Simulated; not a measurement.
Single-point calculation of CuO (part 2 of 2)

Continued. System: CuO (4 atoms in the cell). Method: DFT PBE+U, scalar-relativistic, plane waves, PAW, Ueff = 7 eV on Cu atom 1 d; Ueff = 7 eV on Cu atom 2 d, spin-polarised; cutoff 420 eV, 7×7×4 k-mesh, Gaussian smearing of 0.05 eV, collinear spins. The structure derives from an entry of the Crystallography Open Database. It belongs to a series of runs on one base structure; here: natural orbitals of the symmetric run, filled by rank.

Geometry of the input (Å; fractional positions):
```
2.3418  -1.7113  0.0000
2.3418  1.7113  0.0000
-0.8500  0.0000  5.0579
Cu -0.0000  0.5000  0.0000
Cu 0.5000  0.0000  0.5000
O  0.5816  0.4184  0.2500
O  0.4184  0.5816  0.7500
```

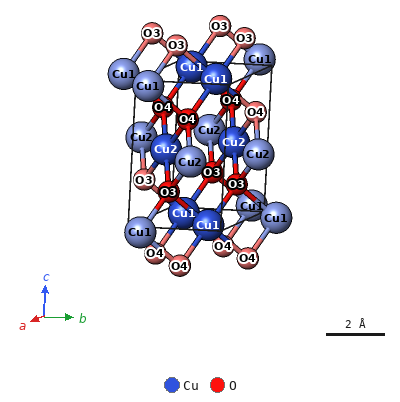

Fig. 1: The structure (ball-and-stick view of the cell 2 times as large as that of the calculation, set on its symmetry axes, seen slightly off an axis; neighbours outside the cell are drawn fainter; atoms are numbered from 1 in the order of the input).

Output, continued:
```
SCF iter   1: F=—  HF=-14378.699091 eV  |F-HF|=—  |Δ(HF+E_count)|=         —  Δρ=5.93e-2 (↑5.93e-2 ↓5.93e-2)  dr2=1.86e0  dr2_m=4.20e-1  M=0.000 μB ∫|m|=1.836 μB  β_m=0.30  ethr=3.10e-3  ⟨swp⟩=5.2  Hψ=22405  notcnv=0  defer=145
preconditioner: auto → Resta (q_TF=auto, 2.825 Å⁻¹)  ε∞=6.0  [insulator: Δε(μ)=1.867 eV  Ē_g=15.279 eV  σ=0.050 eV  W_gap=1.00  n_scr=20 (ndim 8)  ℏωp=34.0 eV  f_vac=0.000  D(μ)=0.00/eV (n_scr^D=0)  ε∞_Penn≈6.0]
spin=Collinear: Resta preconditioning applied to the charge; magnetization (m = ρ↑ − ρ↓) channel mixes plain (no charge-response kernel on spin).
SCF iter   2: F=—  HF=-14378.910776 eV  |F-HF|=—  |Δ(HF+E_count)|=   2.12e-1  Δρ=3.77e-2 (↑3.77e-2 ↓3.77e-2)  dr2=5.21e-1  dr2_m=2.04e-1  M=0.000 μB ∫|m|=1.798 μB  β_m=0.30  ethr=3.10e-3  ⟨swp⟩=2.9  Hψ=11726  notcnv=0  defer=380
SCF iter   3: F=—  HF=-14379.086158 eV  |F-HF|=—  |Δ(HF+E_count)|=   1.75e-1  Δρ=2.23e-2 (↑2.23e-2 ↓2.23e-2)  dr2=1.30e-1  dr2_m=1.03e-1  M=0.000 μB ∫|m|=1.788 μB  β_m=0.30  ethr=1.04e-3  ⟨swp⟩=2.0  Hψ=7030  notcnv=0  defer=380
SCF iter   4: F=—  HF=-14379.144415 eV  |F-HF|=—  |Δ(HF+E_count)|=   5.83e-2  Δρ=1.28e-2 (↑1.28e-2 ↓1.28e-2)  dr2=1.23e-2  dr2_m=5.38e-2  M=0.000 μB ∫|m|=1.785 μB  β_m=0.30  ethr=2.59e-4  ⟨swp⟩=2.3  Hψ=12326  notcnv=0  defer=390
SCF iter   5: F=—  HF=-14379.180847 eV  |F-HF|=—  |Δ(HF+E_count)|=   3.64e-2  Δρ=8.60e-3 (↑8.60e-3 ↓8.60e-3)  dr2=1.80e-3  dr2_m=2.68e-2  M=0.000 μB ∫|m|=1.796 μB  β_m=1.00  ethr=2.46e-5  ⟨swp⟩=2.0  Hψ=10472  notcnv=0  defer=392
SCF iter   6: F=—  HF=-14379.199096 eV  |F-HF|=—  |Δ(HF+E_count)|=   1.82e-2  Δρ=1.16e-3 (↑1.16e-3 ↓1.16e-3)  dr2=8.16e-4  dr2_m=1.37e-4  M=0.000 μB ∫|m|=1.818 μB  β_m=1.00  ethr=3.61e-6  ⟨swp⟩=2.0  Hψ=11884  notcnv=0  defer=392
SCF iter   7: F=—  HF=-14379.211024 eV  |F-HF|=—  |Δ(HF+E_count)|=   1.19e-2  Δρ=1.86e-3 (↑1.86e-3 ↓1.86e-3)  dr2=3.61e-3  dr2_m=1.26e-4  M=0.000 μB ∫|m|=1.812 μB  β_m=0.30  ethr=1.63e-6  ⟨swp⟩=2.0  Hψ=11838  notcnv=0  defer=392
SCF iter   8: F=—  HF=-14379.215549 eV  |F-HF|=—  |Δ(HF+E_count)|=   4.52e-3  Δρ=2.51e-4 (↑2.51e-4 ↓2.51e-4)  dr2=5.81e-5  dr2_m=4.09e-6  M=0.000 μB ∫|m|=1.817 μB  β_m=1.00  ethr=1.63e-6  ⟨swp⟩=2.0  Hψ=11055  notcnv=0  defer=388
SCF iter   9: F=—  HF=-14379.218243 eV  |F-HF|=—  |Δ(HF+E_count)|=   2.69e-3  Δρ=1.20e-4 (↑1.20e-4 ↓1.20e-4)  dr2=1.47e-5  dr2_m=2.82e-7  M=0.000 μB ∫|m|=1.816 μB  β_m=1.00  ethr=1.16e-7  ⟨swp⟩=2.0  Hψ=11236  notcnv=0  defer=388
SCF iter  10: F=—  HF=-14379.219669 eV  |F-HF|=—  |Δ(HF+E_count)|=   1.43e-3  Δρ=8.12e-5 (↑8.12e-5 ↓8.12e-5)  dr2=3.63e-6  dr2_m=5.58e-7  M=0.000 μB ∫|m|=1.816 μB  β_m=0.30  ethr=2.94e-8  ⟨swp⟩=2.0  Hψ=10898  notcnv=0  defer=388
Mixer restart at iter 10: flushing history
spin-set hold released at iteration 10 (site moments contracting): the magnetisation degrees of freedom join the quasi-Newton model from the next iteration; the mixer history was flushed
SCF iter  11: F=—  HF=-14379.220397 eV  |F-HF|=—  |Δ(HF+E_count)|=   7.28e-4  Δρ=1.22e-4 (↑1.22e-4 ↓1.22e-4)  dr2=1.13e-5  dr2_m=1.46e-6  M=0.000 μB ∫|m|=1.816 μB  β_m=0.30  ethr=7.26e-9  ⟨swp⟩=2.0  Hψ=10938  notcnv=0  defer=388
Mixer restart at iter 11: flushing history
SCF iter  12: F=—  HF=-14379.395121 eV  |F-HF|=—  |Δ(HF+E_count)|=         —  Δρ=4.08e-3 (↑4.08e-3 ↓4.08e-3)  dr2=1.08e-2  dr2_m=2.97e-3  M=0.000 μB ∫|m|=1.783 μB  β_m=0.30  ethr=7.26e-9  ⟨swp⟩=3.0  Hψ=11834  notcnv=0  defer=388
SCF iter  13: F=—  HF=-14379.572884 eV  |F-HF|=—  |Δ(HF+E_count)|=   1.78e-1  Δρ=7.19e-3 (↑7.19e-3 ↓7.19e-3)  dr2=2.95e-2  dr2_m=1.08e-2  M=0.000 μB ∫|m|=1.745 μB  β_m=0.62  ethr=7.26e-9  ⟨swp⟩=4.0  Hψ=17919  notcnv=0  defer=388
SCF iter  14: F=—  HF=-14379.869593 eV  |F-HF|=—  |Δ(HF+E_count)|=   2.97e-1  Δρ=7.37e-3 (↑7.37e-3 ↓7.37e-3)  dr2=1.15e-2  dr2_m=1.59e-2  M=0.000 μB ∫|m|=1.639 μB  β_m=0.82  ethr=7.26e-9  ⟨swp⟩=5.0  Hψ=22457  notcnv=0  defer=388
SCF iter  15: F=—  HF=-14379.929967 eV  |F-HF|=—  |Δ(HF+E_count)|=   6.04e-2  Δρ=1.27e-2 (↑1.27e-2 ↓1.27e-2)  dr2=1.40e-1  dr2_m=1.54e-2  M=0.000 μB ∫|m|=1.540 μB  β_m=0.57  ethr=7.26e-9  ⟨swp⟩=4.0  Hψ=21555  notcnv=0  defer=392  recentre
SCF iter  16: F=—  HF=-14379.900433 eV  |F-HF|=—  |Δ(HF+E_count)|=   2.95e-2  Δρ=2.98e-3 (↑2.98e-3 ↓2.98e-3)  dr2=5.97e-3  dr2_m=2.39e-4  M=0.000 μB ∫|m|=1.581 μB  β_m=0.60  ethr=7.26e-9  ⟨swp⟩=5.0  Hψ=22022  notcnv=0  defer=392
SCF iter  17: F=—  HF=-14379.899865 eV  |F-HF|=—  |Δ(HF+E_count)|=   5.67e-4  Δρ=6.70e-4 (↑6.70e-4 ↓6.70e-4)  dr2=2.69e-4  dr2_m=1.89e-6  M=0.000 μB ∫|m|=1.564 μB  β_m=0.80  ethr=7.26e-9  ⟨swp⟩=3.1  Hψ=16294  notcnv=0  defer=384
SCF iter  18: F=—  HF=-14379.900053 eV  |F-HF|=—  |Δ(HF+E_count)|=   1.88e-4  Δρ=2.45e-4 (↑2.45e-4 ↓2.45e-4)  dr2=4.50e-5  dr2_m=6.51e-6  M=0.000 μB ∫|m|=1.565 μB  β_m=0.75  ethr=7.26e-9  ⟨swp⟩=3.0  Hψ=13788  notcnv=0  defer=384
SCF iter  19: F=—  HF=-14379.900050 eV  |F-HF|=—  |Δ(HF+E_count)|=   3.16e-6  Δρ=3.39e-5 (↑3.39e-5 ↓3.39e-5)  dr2=6.43e-7  dr2_m=4.13e-8  M=0.000 μB ∫|m|=1.565 μB  β_m=0.83  ethr=7.26e-9  ⟨swp⟩=2.9  Hψ=11228  notcnv=0  defer=384
SCF iter  20: F=—  HF=-14379.900053 eV  |F-HF|=—  |Δ(HF+E_count)|=   3.01e-6  Δρ=1.94e-5 (↑1.94e-5 ↓1.92e-5)  dr2=4.29e-7  dr2_m=3.43e-8  M=0.000 μB ∫|m|=1.564 μB  β_m=0.92  ethr=1.29e-9  ⟨swp⟩=2.0  Hψ=10902  notcnv=0  defer=384
iter 21 did not close the SCF: its close was put off for a magnetic moment that had not settled (scf_convergence_deferred on its scf_iter line)
SCF iter  21: F=-14379.900054 eV  HF=-14379.900053 eV  |F-HF|=3.70e-9  |Δ(HF+E_count)|=   2.33e-7  Δρ=9.49e-6 (↑9.49e-6 ↓8.68e-6)  dr2=3.99e-8  dr2_m=1.81e-8  M=0.000 μB ∫|m|=1.564 μB  β_m=0.96  ethr=2.00e-10  ⟨swp⟩=10.0  Hψ=40873  notcnv=0
SCF iter  22: F=-14379.900054 eV  HF=-14379.900054 eV  |F-HF|=2.86e-10  |Δ(HF+E_count)|=   3.27e-8  Δρ=3.05e-6 (↑1.58e-6 ↓3.05e-6)  dr2=3.59e-9  dr2_m=8.06e-10  M=0.000 μB ∫|m|=1.564 μB  ethr=7.97e-11  ⟨swp⟩=5.0  Hψ=35023  notcnv=0
SCF 1 converged in 22 iterations: F = -14379.900054 eV  dr2 = 3.59e-9
  greatest PAW one-centre occupation: 1.000 electrons in one spin orbital (limit 2), on the Cu atom at site 0 (counted from 0), in its partial waves of l = 0
SCF converged after 22 iterations
Magnetization: 0.0000 μB (25.0000 up, 25.0000 down)
Absolute magnetization: 1.5463 μB (∫|ρ↑−ρ↓|, with the PAW one-centre terms)
Spin contamination: 0.8769 ħ² per cell (⟨S²⟩ above its minimum at these occupations)
Per-site moments (μB) at R_I (Å): [(0.595042357333896, 0.8046939874849356), (-0.5950382082078705, 0.8046939874849356), (-1.8492461940545522e-6, 0.8046939874849356), (-1.8492461940397842e-6, 0.8046939874849356)]
Free energy (F): -14379.900054 eV
Harris-Foulkes:  -14379.900054 eV  (|F-HF|=2.86e-10)
Internal energy: -14379.900054 eV  (E = F + TS)
E sigma→0 (E₀):  -14379.900054 eV
Fermi energy:    11.900545 eV
--- Per-component energies (eV) ---
  E_band       = -920.429625
  E_kinetic    = 943.407641
  E_local      = -9654.800519  (includes V_loc(G=0)·N_el)
  E_nonlocal   = 876.577069
  E_hartree    = 4178.910679
  E_xc         = -324.013133
  E_vxc        = -415.949059  (∫ρ·V_xc dr)
  E_hubbard    = 2.104419  (on-site DFT+U / exact-exchange correction)
  E_vhub       = -61.338300  (the Hubbard potential's part of the band-sum identity)
  E_paw        = -3637.763014  (= ΣΔE_a)
  E_vpaw       = -966.157193  (= ΣTr[D̂ρ^β])
  E_aug_tail   = 0.005649  (compensation charges beyond the density's cutoff)
  E_ewald      = -6764.328845
  E_smearing   = -0.000000  (= −TS)
  E_closure    = 0.000000  (closes the sum)
  Σ components = -14379.900054   (vs F -14379.900054, Δ=0.00e0)
--- Specified on-site occupations, and those of the state reported ---
  electrons in the specified blocks: 17.5000 specified, 18.7278 found
  site 1 (l=d) ↑: largest change of an orbital's occupation 0.4014; electrons 3.9000 specified, 4.4007 found; spectral distance 0.4047
  site 0 (l=d) ↓: largest change of an orbital's occupation 0.4014; electrons 3.9000 specified, 4.4007 found; spectral distance 0.4047
  site 1 (l=d) ↓: largest change of an orbital's occupation 0.0277; electrons 4.8500 specified, 4.9631 found; spectral distance 0.0522
  site 0 (l=d) ↑: largest change of an orbital's occupation 0.0277; electrons 4.8500 specified, 4.9631 found; spectral distance 0.0522
--- Forces (eV/Å), atoms counted from 1 ---
  atom   1  Cu     0.00000000     0.00000000     0.00000000
  atom   2  Cu     0.00000000     0.00000000     0.00000000
  atom   3  O      0.00000186    -0.04106774    -0.00001027
  atom   4  O     -0.00000186     0.04106774     0.00001027
  max |Σ_I F_I| component: 0.00e0 eV/Å
--- Stress (GPa, compression-positive) ---
        8.365704      -0.000078      -0.886302
       -0.000079       7.737762      -0.000002
       -0.886195      -0.000003       9.696186
  P = ⅓ Tr σ = 8.5999 GPa (85.999 kbar)
--- Band table (eV; the first three rows and the last of 198) ---
  k-point 0 ↑: bands = ["-101.0033", "-100.1990", "-58.7290", "-58.7032", "-57.6857", "-57.6837", "-57.6326", "-57.3611", "-7.5598", "-6.1166", "3.0014", "3.8525", "5.1944", "5.4075", "5.8654", "5.9128", "5.9931", "6.4665", "6.5657", "7.9859", "8.2398", "9.2935", "9.4832", "9.8145", "11.4986", "13.5344", "13.6897", "18.2935", "20.4193", "25.5821", "27.9303", "28.6060"]
  k-point 1 ↑: bands = ["-101.0030", "-100.1987", "-58.7291", "-58.7032", "-57.6857", "-57.6837", "-57.6327", "-57.3611", "-7.3813", "-6.3704", "3.4662", "3.8937", "5.1094", "5.3612", "5.8095", "5.9389", "6.0218", "6.4094", "6.5357", "7.8986", "8.0186", "8.9970", "9.5647", "9.7947", "11.3639", "13.4511", "14.5499", "17.4520", "21.6438", "25.6046", "26.9374", "27.2904"]
  k-point 2 ↑: bands = ["-101.0027", "-100.1984", "-58.7291", "-58.7032", "-57.6857", "-57.6837", "-57.6327", "-57.3612", "-6.9149", "-6.9091", "3.9368", "4.3879", "4.5373", "5.3666", "5.7196", "5.9729", "6.0873", "6.3608", "6.5006", "7.7631", "8.0765", "8.1354", "9.8964", "10.0194", "11.1727", "13.3201", "16.0192", "16.1125", "23.9268", "23.9418", "26.5148", "26.5196"]
  k-point 98 ↓: bands = ["-101.0032", "-100.1983", "-58.7297", "-58.7057", "-57.6975", "-57.6840", "-57.6420", "-57.3627", "-6.6039", "-6.0186", "3.8399", "4.0623", "4.6106", "5.1864", "5.2995", "6.0128", "6.2808", "6.4386", "6.4692", "7.5497", "8.2358", "8.2648", "8.6013", "9.2107", "10.8767", "13.1033", "17.4654", "18.8375", "20.3343", "22.0184", "23.8156", "25.4343"]
Occupation matrices written to [file]
--- Löwdin populations: 4 sites ---
  site symbol       q [e]    m [muB]
     0     Cu     17.9294     0.5448
     1     Cu     17.9294    -0.5448
     2      O      6.9560    -0.0000
     3      O      6.9560    -0.0000
  spilling = 0.004585 (of n_electrons = 50.000000)
--- Occupation matrices: 2 shells (run DFT+U table (all-electron-ortho-atomic); ε = 4.08e-3) ---
  Cu0 d_3D: site group Ci (-1)
  Cu0 d_3D up     Tr n = 4.9631  λ = 0.984 0.987 0.997 0.997 0.998  [2× xy 0.36 Ag(1.00) | 3× z2 0.30 Ag(1.00)]
  Cu0 d_3D dn     Tr n = 4.4007  λ = 0.421 0.984 0.998 0.998 0.999  [xz 0.61 Ag(1.00) | xy 0.72 Ag(1.00) | 3× z2 0.30 Ag(1.00)]
  specified occupation → Cu0 d_3D up: matrix, ‖Δ‖_F = 0.0522, Tr Δ = -0.1131, displaced = 0.0566, d_λ = 0.0522; orbital distance = 0.0000
  specified occupation → Cu0 d_3D dn: matrix, ‖Δ‖_F = 0.4047, Tr Δ = -0.5008, displaced = 0.2504, d_λ = 0.4047; orbital distance = 0.0005
  Cu1 d_3D: site group Ci (-1)
  Cu1 d_3D up     Tr n = 4.4007  λ = 0.421 0.984 0.998 0.998 0.999  [xz 0.61 Ag(1.00) | xy 0.72 Ag(1.00) | 3× z2 0.30 Ag(1.00)]
  Cu1 d_3D dn     Tr n = 4.9631  λ = 0.984 0.987 0.997 0.997 0.998  [2× xy 0.36 Ag(1.00) | 3× z2 0.30 Ag(1.00)]
  specified occupation → Cu1 d_3D up: matrix, ‖Δ‖_F = 0.4047, Tr Δ = -0.5008, displaced = 0.2504, d_λ = 0.4047; orbital distance = 0.0005
  specified occupation → Cu1 d_3D dn: matrix, ‖Δ‖_F = 0.0522, Tr Δ = -0.1131, displaced = 0.0566, d_λ = 0.0522; orbital distance = 0.0000
  Tr n, λ and their labels are of the run-group-symmetrised matrices; stabiliser: 4 of 8 elements of G0×{1,Θ} (closed), max defect 5.7e-6 at τ = 8.7e-4
```

Summary:

| quantity | value |
| --- | --- |
| outcome | converged |
| space group (tolerance 0.01 Å) | C2/c (15) |
| electrons treated | 50 |
| free energy | −14379.9001 eV |
| Fermi energy | 11.901 eV |
| gap on the k-point mesh | 0.81 eV |
| net moment of the cell | 0.00 μB |
| integrated absolute moment | 1.55 μB |
| pressure | 8.60 GPa |
| largest force (length of the vector) | 0.041 eV/Å |
| hardware | 2 threads of Arm Neoverse V2, 24 GiB of memory available, shared host |
| wall time | 18 s (CPU time 35 s) |
| peak memory | 0.52 GiB |

Notes:

The cell is under a pressure of 8.6 GPa at this level, so it is not at its volume of zero pressure.
